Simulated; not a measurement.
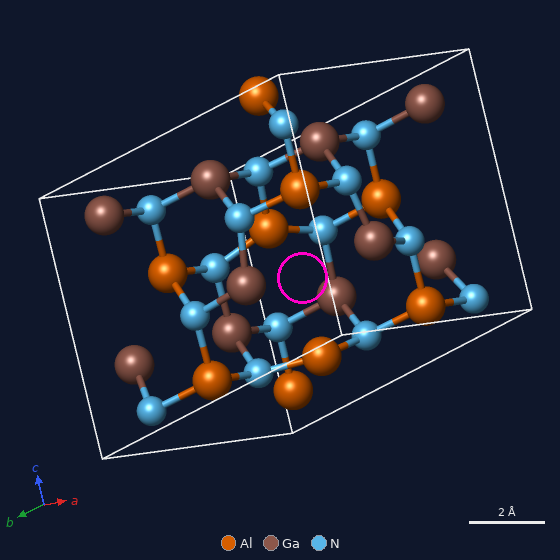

Ball-and-stick model, viewed from a general direction. The supercell is outlined; an atom on or near a face, edge or corner is repeated at each equivalent position. The host is AlGaN$_{2}$, in a cell of 32 sites, and the cell carries a charge of +3. A ring marks the defect's site.

Which point defect does the cell hold?

Answer. A nitrogen vacancy. Around the empty site lie two Al and two Ga at about 2.3 Å.

The atoms were relaxed in the host's cell with DFT PBE, scalar-relativistic, plane waves, PAW.

Timing: the PBE relaxation behind this (31 atoms in its input) took 21 s on 4 threads of Intel Xeon Platinum 8581C (Emerald Rapids), with a peak memory of 1 GiB. The machine was shared, so the time is rough. The program was a development build.
